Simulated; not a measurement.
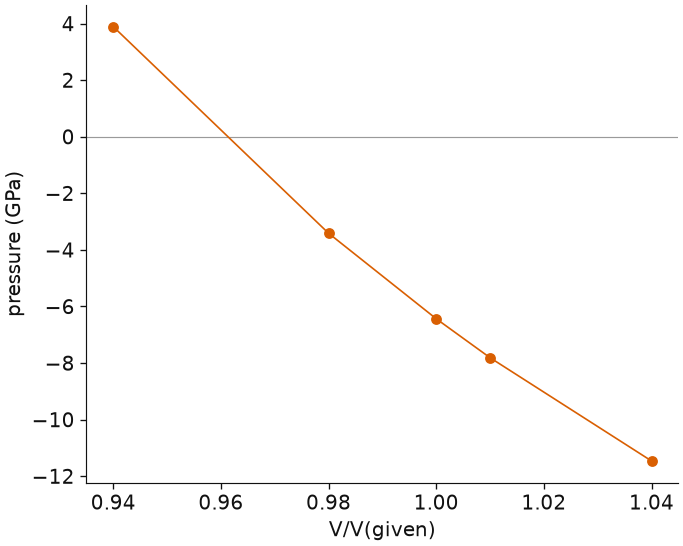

The picture above shows the pressure against V/V(given) for LuPd₃, space group Pm-3m (No. 221).

Starting cell:
```
CELL_PARAMETERS angstrom
4.02900 0.00000 0.00000
0.00000 4.02900 0.00000
0.00000 0.00000 4.02900
ATOMIC_POSITIONS crystal
Lu 0.00000 0.00000 0.00000
Pd 0.00000 0.50000 0.50000
Pd 0.50000 0.00000 0.50000
Pd 0.50000 0.50000 0.00000
```

Calculation: periodic Kohn-Sham DFT of a crystal at fixed atoms, scaled to the stated factor times the given cell; pressure positive in compression. Level: LDA.

method frozen-core PAW; relativity scalar; k mesh 10×10×10; occupations Fermi–Dirac; smearing width 0.05 eV; wave cutoff 420 eV; PAW set soft_2.

V(given) is 16.35 Å³/atom.

From this curve and the settings, what does the calculation give for the largest field gradient Vzz at the same points?

The largest field gradient Vzz rises from −8.532 1e21 V/m² at V/V(given) 0.94 to −6.907 1e21 V/m² at 1.04.

```tsv
V/V(given)	largest field gradient Vzz (1e21 V/m²)
0.94	-8.532
0.98	-7.836
1.00	-7.501
1.01	-7.341
1.04	-6.907
```

Note: PAW files made with PBE; field gradient without spin-orbit coupling on heavy atoms; no gap: field gradients move with the k mesh; no spin-orbit coupling on heavy atoms.

Timing: 5 timed runs behind this (inputs of 4 atoms) took 15 to 38 s of wall time each (median 15 s), on one thread of Arm Neoverse V1. Launch command: `dft run input.yaml --threads 1 --pin off --max-ram 4096MiB --backend cpu --events-out ev --progress --plain --runs-dir out`. The hosts were shared with other jobs. The program was a development build.
